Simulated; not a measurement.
System: BN, space group Fmm2 (No. 42), 2 atoms in the cell.

Space group Fmm2 (No. 42). a = 2.508 Å, b = 6.679 Å, c = 4.338 Å, α = 90.00°, β = 90.00°, γ = 90.00°
```tsv
atom	site	symmetry	x	y	z
B	4a	mm2	0.5000	0.0000	0.5001
N	4a	mm2	0.5000	0.0000	0.1666
```

Computed with an electronic-structure code: DFT PBE+D3(BJ), scalar-relativistic, plane waves, PAW, no spin polarisation, 12×12×12 k mesh, 420 eV cutoff.

Predict the main features of the band structure. The path is Γ–Y–T–Z–Γ–Σ0|U0–T|Y–C0|A0–Z.

The bands leave a gap. The gap along this path is 3.55 eV and indirect, from the valence-band top between A0 and Z to the conduction-band bottom at T; the smallest direct gap is 4.54 eV, between Γ and Σ0. The direct gaps are 5.27 eV at T, 6.52 eV at Γ and 6.37 eV at Z.

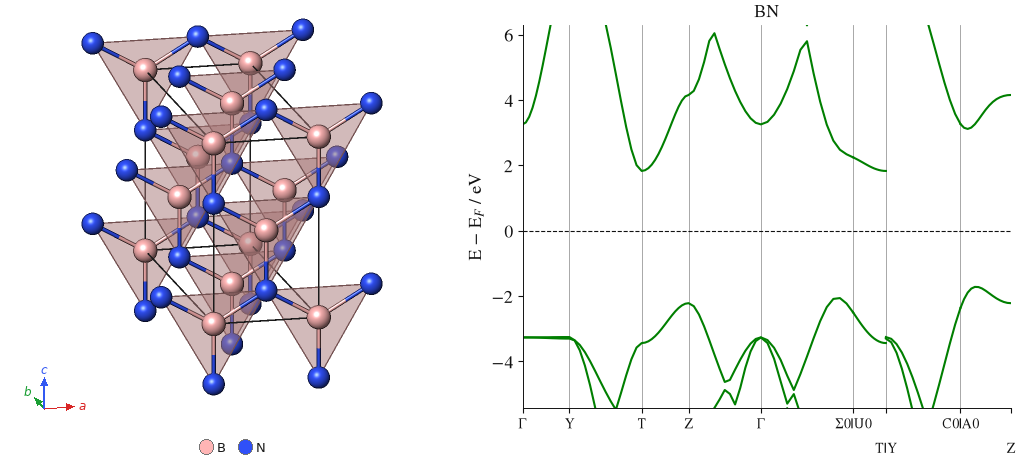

Band structure, beside the structure. Energies are counted from the Fermi level.

A run of the PBE+D3(BJ) single point behind this (2 atoms in its input) needed 27 s of wall time on one thread of Intel Xeon 6975P-C (Granite Rapids). The host was shared with other jobs. The program was a development build.
